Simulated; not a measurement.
# Cs₃CdBr₅ (charge +6): field-gradient calculation (part 1 of 2)

System: Cs₃CdBr₅ (18 atoms in the cell, total charge +6).
Method: DFT, PBE, plane waves, PAW, no spin polarisation.

The structure derives from a Materials Project entry. Some settings of this run were made unusual or wrong on purpose.

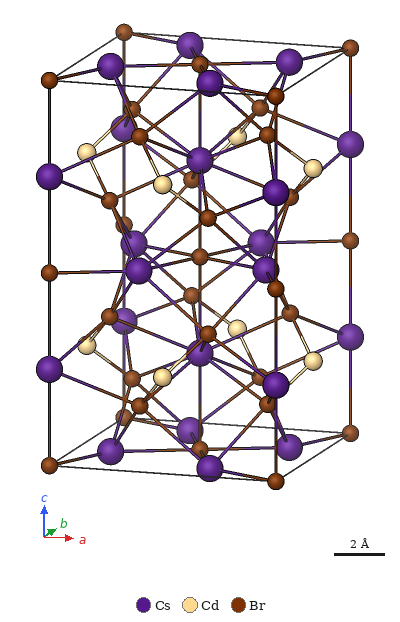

*The structure as given in the input (ball-and-stick view of the cell 2 times as large as that of the calculation, set on its symmetry axes, seen slightly off an axis).*

What the run reported:

| quantity | value |
| --- | --- |
| outcome | converged |
| space group (tolerance 0.01 Å) | I4/mcm (140) |
| electrons treated | 158 |
| free energy | −78402.3336 eV |
| Fermi energy | 1.139 eV |
| pressure | 2.78 GPa |
| field gradient V_zz (10²¹ V/m²) | Cs 1.55, Cs 1.55, Cs 1.55, Cs 1.55, Cs 0.0478, Cs 0.0478, Cd −1.47, Cd −1.47 (the first 8 of 18 sites) |
| largest force (length of the vector) | 0.148 eV/Å |
| hardware | 2 threads of Arm Neoverse N1, 54 GiB of memory available, shared host |
| wall time | 3.1 min (CPU time 6.1 min) |
| peak memory | 1.7 GiB |

Diagnosis:

A setting was made wrong on purpose: a charge that the system can't hold (`total_charge`). So large a charge makes the cell unphysical, and its energy depends on the uniform background. The run converged all the same; its numbers are those of the faulty input and shouldn't be used. Warnings of the run: the field gradients leave out spin–orbit coupling.

Input:
```yaml
crystal:
  lattice:
    - [-4.82907017, 4.82907017, 7.98557839]
    - [4.82907017, -4.82907017, 7.98557839]
    - [4.82907017, 4.82907017, -7.98557839]
  atoms:
    - { symbol: Cs, position: [0.15711694, 0.65711694, 0.81423388] }
    - { symbol: Cs, position: [0.84288306, 0.34288306, 0.18576612] }
    - { symbol: Cs, position: [0.65711694, 0.84288306, 0.5] }
    - { symbol: Cs, position: [0.34288306, 0.15711694, 0.5] }
    - { symbol: Cs, position: [0.75, 0.75, 0.0] }
    - { symbol: Cs, position: [0.25, 0.25, 0.0] }
    - { symbol: Cd, position: [0.25, 0.75, 0.5] }
    - { symbol: Cd, position: [0.75, 0.25, 0.5] }
    - { symbol: Br, position: [0.80145712, 0.30145712, 0.8018168] }
    - { symbol: Br, position: [0.49964032, 0.99964032, 0.1981832] }
    - { symbol: Br, position: [0.30145712, 0.49964032, 0.5] }
    - { symbol: Br, position: [0.99964032, 0.80145712, 0.5] }
    - { symbol: Br, position: [0.19854288, 0.69854288, 0.1981832] }
    - { symbol: Br, position: [0.50035968, 0.00035968, 0.8018168] }
    - { symbol: Br, position: [0.69854288, 0.50035968, 0.5] }
    - { symbol: Br, position: [0.00035968, 0.19854288, 0.5] }
    - { symbol: Br, position: [0.0, 0.0, 0.0] }
    - { symbol: Br, position: [0.5, 0.5, 0.0] }
kpoints:
  mp_grid: { grid: [4, 4, 4] }
scf:
  occupations: { method: fermi_dirac, width: 0.02 }
  max_iter: 80
hamiltonian:
  xc: pbe
  pseudopotentials: { kind: paw }
output:
  forces: true
  stress: true
  populations: true
  efg:
    quadrupole_moments_barn: { Cs: -0.00343, Br: 0.2579 }
    contact_densities: true
total_charge: 6
```

Launch command:
```bash
dft run input.yaml --threads 2 --pin off --max-ram 5120MiB --backend cpu --events-out ev --progress --plain --runs-dir out
```

The program's output:
```
Cd, Cs: output.efg is read without spin–orbit coupling, which moves field gradients at and beside such atoms by some per cent and up to a factor of two; PAW files take it under magnetization.noncollinear and magnetization.spin_orbit
Engine: dft, aarch64-unknown-linux-gnu
Pseudopotentials: kind: paw
Pseudopotential: Cs, paw, valence charge 9, recommended cutoff 420 eV (normal), Cs.paw
Pseudopotential: Cd, paw, valence charge 20, recommended cutoff 420 eV (normal), Cd.paw
Pseudopotential: Br, paw, valence charge 7, recommended cutoff 420 eV (normal), Br.paw
Functional definition: PBE
  parameter kappa = 0.804
  parameter beta = 0.06672455060314922
  exchange = pbe_x(kappa = kappa, mu = beta*pi^2/3)
  correlation = pbe_c(beta = beta)
Crystal: 18 atoms, lattice volume = 744.892 Å³
Basis set: ecut = 420 eV, 14543 PW (Γ), exchange–correlation on 144×144×144 points (8 copies of the dense FFT grid, shifted against one another)
Bands: 97, of which v1, the nominal top of the filled ones, is band 79 counted from 1 (78 counted from 0)
Symmetry: 16 space group operations
Space group: I4/mcm (ITA 140), of the structure as read, at distance tolerance 9.1e-5 Å
k-points: 13 of 64
Non-local potential: Cs, projectors of the file, l = 0: 3, l = 1: 2, l = 2: 2, l = 3: 2
Non-local potential: Cd, projectors of the file, l = 0: 3, l = 1: 2, l = 2: 2, l = 3: 1
Non-local potential: Br, projectors of the file, l = 0: 2, l = 1: 2, l = 2: 2
PAW form: soft (Blöchl's): semilocal exchange-correlation on the pseudo side does not see the compensation charge
PAW one-centre angular grid: Cs, 194 points (default); XC on 64 Gauss nodes
PAW one-centre angular grid: Cd, 590 points (default); XC on 64 Gauss nodes
PAW one-centre angular grid: Br, 110 points (default); XC on 64 Gauss nodes
Initial density: superposition of atomic densities (neutral atoms scaled as one to the charged cell's electrons: chi_scale 0, normalization atom), corrected by the library's trained network
Initial wavefunctions: pseudopotential atomic-orbital guess
Functional: x = pbe(κ = 0.804, μ = 0.2195149727645171), c = pbe(β = 0.06672455060314922)
SCF iter   1: F=—  HF=-78428.592480 eV  |F-HF|=—  |Δ(HF+E_count)|=         —  Δρ=7.29e-2  dr2=1.06e2  ethr=1.77e-3  ⟨swp⟩=9.9  Hψ=6514  notcnv=0  defer=30
preconditioner: auto → LDOS  [metal: Δε(μ)=0.013 eV  Ē_g=8.564 eV  σ=0.020 eV  W_gap=0.16  n_scr=128 (ndim 8)  ℏωp=13.2 eV  f_vac=0.054  D(μ)=43.90/eV (n_scr^D=412)  β→1.0]
SCF iter   2: F=—  HF=-78464.362143 eV  |F-HF|=—  |Δ(HF+E_count)|=    3.58e1  Δρ=1.91e-1  dr2=4.37e2  ethr=1.77e-3  ⟨swp⟩=11.3  Hψ=4545  notcnv=0  defer=113  recentre
SCF iter   3: F=—  HF=-78412.547975 eV  |F-HF|=—  |Δ(HF+E_count)|=    5.18e1  Δρ=5.09e-2  dr2=3.50e1  ethr=1.77e-3  ⟨swp⟩=5.7  Hψ=3949  notcnv=0  defer=105
SCF iter   4: F=—  HF=-78404.999372 eV  |F-HF|=—  |Δ(HF+E_count)|=    7.55e0  Δρ=2.67e-2  dr2=1.13e1  ethr=1.77e-3  ⟨swp⟩=4.2  Hψ=2745  notcnv=0  defer=106
SCF iter   5: F=—  HF=-78404.294875 eV  |F-HF|=—  |Δ(HF+E_count)|=   7.04e-1  Δρ=3.08e-2  dr2=3.20e1  ethr=1.77e-3  ⟨swp⟩=3.8  Hψ=2408  notcnv=0  defer=106  recentre
SCF iter   6: F=—  HF=-78404.322576 eV  |F-HF|=—  |Δ(HF+E_count)|=   2.77e-2  Δρ=2.13e-2  dr2=1.11e1  ethr=1.77e-3  ⟨swp⟩=4.6  Hψ=2264  notcnv=0  defer=106
SCF iter   7: F=—  HF=-78405.208936 eV  |F-HF|=—  |Δ(HF+E_count)|=   8.86e-1  Δρ=2.03e-2  dr2=1.34e1  ethr=1.77e-3  ⟨swp⟩=5.2  Hψ=2257  notcnv=0  defer=120
SCF iter   8: F=—  HF=-78404.504115 eV  |F-HF|=—  |Δ(HF+E_count)|=   7.05e-1  Δρ=1.80e-2  dr2=1.17e1  ethr=1.77e-3  ⟨swp⟩=1.2  Hψ=1461  notcnv=0  defer=120
SCF iter   9: F=—  HF=-78403.610947 eV  |F-HF|=—  |Δ(HF+E_count)|=   8.93e-1  Δρ=1.66e-2  dr2=9.67e0  ethr=1.77e-3  ⟨swp⟩=1.5  Hψ=1152  notcnv=0  defer=120
SCF iter  10: F=—  HF=-78403.227913 eV  |F-HF|=—  |Δ(HF+E_count)|=   3.83e-1  Δρ=1.56e-2  dr2=8.49e0  ethr=1.77e-3  ⟨swp⟩=2.8  Hψ=1538  notcnv=0  defer=109
SCF iter  11: F=—  HF=-78403.588706 eV  |F-HF|=—  |Δ(HF+E_count)|=   3.61e-1  Δρ=1.64e-2  dr2=9.53e0  ethr=1.77e-3  ⟨swp⟩=1.2  Hψ=1179  notcnv=0  defer=108
SCF iter  12: F=—  HF=-78403.211437 eV  |F-HF|=—  |Δ(HF+E_count)|=   3.77e-1  Δρ=1.51e-2  dr2=8.30e0  ethr=1.77e-3  ⟨swp⟩=1.0  Hψ=1177  notcnv=0  defer=108
SCF iter  13: F=—  HF=-78402.925755 eV  |F-HF|=—  |Δ(HF+E_count)|=   2.86e-1  Δρ=1.37e-2  dr2=7.01e0  ethr=1.77e-3  ⟨swp⟩=1.4  Hψ=1416  notcnv=0  defer=108
SCF iter  14: F=—  HF=-78402.697437 eV  |F-HF|=—  |Δ(HF+E_count)|=   2.28e-1  Δρ=1.89e-2  dr2=1.06e1  ethr=1.77e-3  ⟨swp⟩=4.0  Hψ=1555  notcnv=0  defer=110
SCF iter  15: F=—  HF=-78402.400836 eV  |F-HF|=—  |Δ(HF+E_count)|=   2.97e-1  Δρ=7.73e-3  dr2=1.02e0  ethr=1.77e-3  ⟨swp⟩=1.5  Hψ=1448  notcnv=0  defer=108
SCF iter  16: F=—  HF=-78402.449819 eV  |F-HF|=—  |Δ(HF+E_count)|=   4.90e-2  Δρ=9.70e-3  dr2=3.16e0  ethr=6.44e-4  ⟨swp⟩=1.8  Hψ=1190  notcnv=0  defer=111  recentre
SCF iter  17: F=—  HF=-78403.248334 eV  |F-HF|=—  |Δ(HF+E_count)|=   7.99e-1  Δρ=2.82e-2  dr2=2.78e1  ethr=6.44e-4  ⟨swp⟩=3.8  Hψ=1503  notcnv=0  defer=109
SCF iter  18: F=—  HF=-78402.438670 eV  |F-HF|=—  |Δ(HF+E_count)|=   8.10e-1  Δρ=8.56e-3  dr2=2.64e0  ethr=6.44e-4  ⟨swp⟩=3.5  Hψ=1771  notcnv=0  defer=109
SCF iter  19: F=—  HF=-78402.358373 eV  |F-HF|=—  |Δ(HF+E_count)|=   8.03e-2  Δρ=6.17e-3  dr2=9.67e-1  ethr=6.44e-4  ⟨swp⟩=1.4  Hψ=1282  notcnv=0  defer=109
SCF iter  20: F=—  HF=-78402.339836 eV  |F-HF|=—  |Δ(HF+E_count)|=   1.85e-2  Δρ=2.83e-3  dr2=1.20e-1  ethr=6.12e-4  ⟨swp⟩=1.6  Hψ=1203  notcnv=0  defer=109
SCF iter  21: F=—  HF=-78402.334550 eV  |F-HF|=—  |Δ(HF+E_count)|=   5.29e-3  Δρ=9.13e-4  dr2=5.49e-3  ethr=7.57e-5  ⟨swp⟩=1.4  Hψ=1156  notcnv=0  defer=111
SCF iter  22: F=—  HF=-78402.333867 eV  |F-HF|=—  |Δ(HF+E_count)|=   6.83e-4  Δρ=5.21e-4  dr2=7.99e-3  ethr=3.48e-6  ⟨swp⟩=2.3  Hψ=1763  notcnv=0  defer=111
SCF iter  23: F=—  HF=-78402.333796 eV  |F-HF|=—  |Δ(HF+E_count)|=   7.10e-5  Δρ=4.00e-4  dr2=1.29e-3  ethr=3.48e-6  ⟨swp⟩=1.0  Hψ=1150  notcnv=0  defer=111
SCF iter  24: F=—  HF=-78402.333699 eV  |F-HF|=—  |Δ(HF+E_count)|=   9.67e-5  Δρ=1.82e-4  dr2=2.65e-4  ethr=8.14e-7  ⟨swp⟩=1.0  Hψ=1150  notcnv=0  defer=111
SCF iter  25: F=—  HF=-78402.333655 eV  |F-HF|=—  |Δ(HF+E_count)|=   4.48e-5  Δρ=6.96e-5  dr2=1.45e-4  ethr=1.68e-7  ⟨swp⟩=1.5  Hψ=1174  notcnv=0  defer=111
SCF iter  26: F=—  HF=-78402.333662 eV  |F-HF|=—  |Δ(HF+E_count)|=   7.04e-6  Δρ=1.37e-5  dr2=4.47e-6  ethr=9.20e-8  ⟨swp⟩=1.3  Hψ=1171  notcnv=0  defer=111
SCF iter  27: F=—  HF=-78402.333610 eV  |F-HF|=—  |Δ(HF+E_count)|=   5.20e-5  Δρ=5.14e-6  dr2=7.60e-7  ethr=2.83e-9  ⟨swp⟩=1.8  Hψ=1437  notcnv=0  defer=111
SCF iter  28: F=-78402.333610 eV  HF=-78402.333610 eV  |F-HF|=1.26e-8  |Δ(HF+E_count)|=   2.44e-8  Δρ=1.10e-6  dr2=1.74e-8  ethr=6.33e-11  ⟨swp⟩=18.6  Hψ=8181  notcnv=0
SCF 1 converged in 28 iterations: F = -78402.333610 eV  dr2 = 1.74e-8
  greatest PAW one-centre occupation: 1.000 electrons in one spin orbital (limit 2), on the Cd atom at site 7 (counted from 0), in its partial waves of l = 0
```

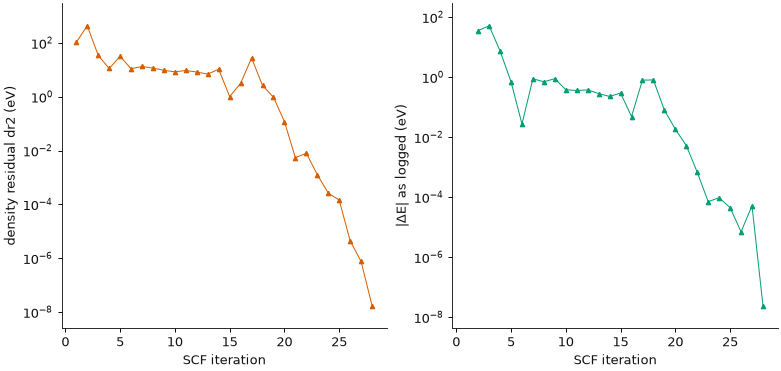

*Convergence of the self-consistent field: density residual dr2 and size of the energy change against the SCF iteration.*

The residual falls unevenly and jumps up by a factor of two or more 4 times on the way down.

```
SCF converged after 28 iterations
Free energy (F): -78402.333610 eV
Harris-Foulkes:  -78402.333610 eV  (|F-HF|=1.26e-8)
Internal energy: -78402.222275 eV  (E = F + TS)
E sigma→0 (E₀):  -78402.277942 eV
Entropy (-TS):   -0.111335 eV (-6.185 meV/atom)
Fermi energy:    1.139201 eV
--- Per-component energies (eV) ---
  E_band       = -1753.443517
  E_kinetic    = 3132.008626
  E_local      = -14717.767343  (includes V_loc(G=0)·N_el)
  E_nonlocal   = 939.547065
  E_hartree    = 6186.846050
  E_xc         = -3983.816324
  E_vxc        = -2159.567473  (∫ρ·V_xc dr)
  E_paw        = -61033.356486  (= ΣΔE_a)
  E_vpaw       = -1321.368709  (= ΣTr[D̂ρ^β])
  E_aug_tail   = 0.000019  (compensation charges beyond the density's cutoff)
  E_ewald      = -8925.683882
  E_smearing   = -0.111335  (= −TS)
  E_closure    = 0.000000  (closes the sum)
  E_deformation_potential = 58.768705  (in the stress; not in F)
  Σ components = -78402.333610   (vs F -78402.333610, Δ=0.00e0)
--- Forces (eV/Å), atoms counted from 1 ---
  atom   1  Cs    -0.05870590    -0.05870590     0.00000000
  atom   2  Cs     0.05870590     0.05870590     0.00000000
  atom   3  Cs     0.05870590    -0.05870590    -0.00000000
  atom   4  Cs    -0.05870590     0.05870590     0.00000000
  atom   5  Cs    -0.00000000     0.00000000     0.00000000
  atom   6  Cs     0.00000000     0.00000000    -0.00000000
  atom   7  Cd    -0.00000000     0.00000000    -0.00000000
  atom   8  Cd    -0.00000000     0.00000000     0.00000000
  atom   9  Br     0.04969395     0.04969395     0.12976080
  atom  10  Br    -0.04969395    -0.04969395     0.12976080
  atom  11  Br    -0.04969395     0.04969395     0.12976080
  atom  12  Br     0.04969395    -0.04969395     0.12976080
  atom  13  Br    -0.04969395    -0.04969395    -0.12976080
  atom  14  Br     0.04969395     0.04969395    -0.12976080
  atom  15  Br     0.04969395    -0.04969395    -0.12976080
  atom  16  Br    -0.04969395     0.04969395    -0.12976080
  atom  17  Br    -0.00000000     0.00000000     0.00000000
  atom  18  Br    -0.00000000     0.00000000     0.00000000
  max |Σ_I F_I| component: 5.55e-17 eV/Å
--- Stress (GPa, compression-positive) ---
        2.827996      -0.000000      -0.000000
       -0.000000       2.827996       0.000000
       -0.000000       0.000000       2.686842
  P = ⅓ Tr σ = 2.7809 GPa (27.809 kbar)
```
